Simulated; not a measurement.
**RbSbF$_{6}$: density, localisation and related maps**

The calculation's input:

```
crystal:
  lattice:
    - [3.7745633417, 2.1792451614, 2.5431962654]
    - [-3.7745633417, 2.1792451614, 2.5431962654]
    - [0.0, -4.3584903228, 2.5431962654]
  atoms:
    - { symbol: Rb, position: [0.5, 0.5, 0.5] }
    - { symbol: Sb, position: [0.0, 0.0, 0.0] }
    - { symbol: F, position: [0.20261545, 0.31607388, 0.92236736] }
    - { symbol: F, position: [0.31607388, 0.92236736, 0.20261545] }
    - { symbol: F, position: [0.07763264, 0.79738455, 0.68392612] }
    - { symbol: F, position: [0.68392612, 0.07763264, 0.79738455] }
    - { symbol: F, position: [0.79738455, 0.68392612, 0.07763264] }
    - { symbol: F, position: [0.92236736, 0.20261545, 0.31607388] }
basis:
  ecutwfc: 420
kpoints:
  mp_grid: { grid: [6, 6, 6] }
hamiltonian:
  xc: pbe
scf:
  occupations: { method: gaussian, width: 0.02 }
output:
  forces: true
  stress: true
  eigenvalues: true
  write_density: true
  write_potential: true
  elf: true
  volumetric_format: npy
relax:
  adjacent_minimum: "off"
  f_tol: 0.005
  max_steps: 80
  cell: { stress_tol: 0.05 }
```

Run with:

```sh
dft run input.yaml --threads 2 --pin off --max-ram 5120MiB --backend cpu --events-out ev --progress --plain --runs-dir out
```

Below, planes, directions and counts refer to the conventional cell (a = 7.96 Å, b = 7.96 Å, c = 8.06 Å, α = 90.00°, β = 90.00°, γ = 120.00°).

The fields are those of the relaxed geometry.

Space group R-3; a cell that goes back to a database of computed crystals (as listed there, or changed since), not necessarily the ambient phase.

The calculation used DFT PBE, scalar-relativistic, plane waves, PAW.

Core electrons are frozen (PAW), and the valence fields are smoothed inside the atomic spheres.

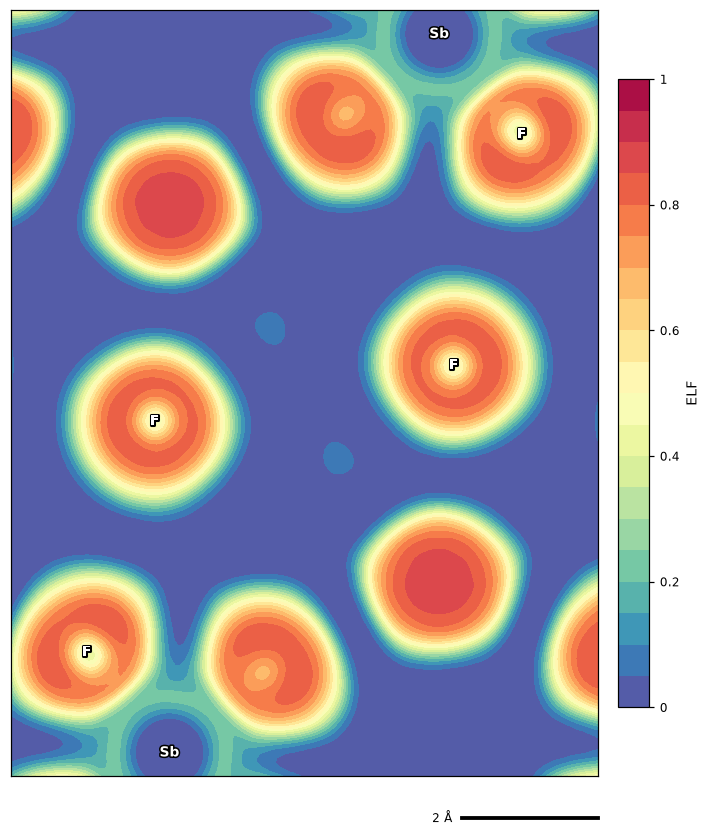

Figure 1. Electron localisation function on the (101̄) plane of the conventional cell.

What do the fields say about this system?

Answer.
- The section cuts through Sb and F sites.
- Atoms just off the plane (Rb, 0.9 Å away and F, 0.3 Å away) can leave unmarked features too.
- Sb–F (1.92 Å): the ELF peaks at about 0.75 in the valence shell of F, 0.6 Å from its nucleus, and is about 0.25 at the midpoint: no localised pair shows between them.

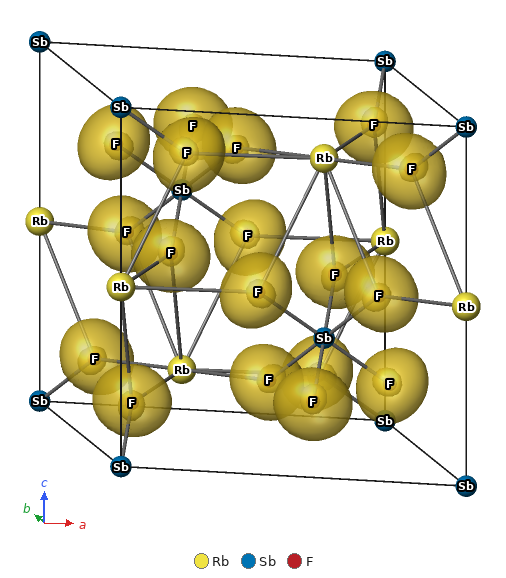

Figure 2. Isosurface of the electron localisation function at 0.7 (yellow), seen slightly off an axis. Core shells and regions of very low density are left out. Sticks mark near contacts.

What do the ELF domains correspond to?

Answer. The ELF exceeds this value in 18 regions wrapped around F (the valence shell of each), counted in one cell of 24 atoms. Regions shared between cells count once. Profiles from the grid: Rb–F (3.07 Å): the ELF is about 0 at the midpoint: a largely ionic contact.

Does the calculation give a band gap?

Answer. It is gapped, with a Kohn–Sham gap of 4.9 eV at the computed k-points, an upper bound to the gap of this method.

Run time: the PBE cell relaxation behind this (8 atoms in its input) took 2.3 min on 2 threads of AMD EPYC 7R43 (Zen 3), with a peak memory of 0.59 GiB. The host was shared, so the time is rough. The program was a development build.
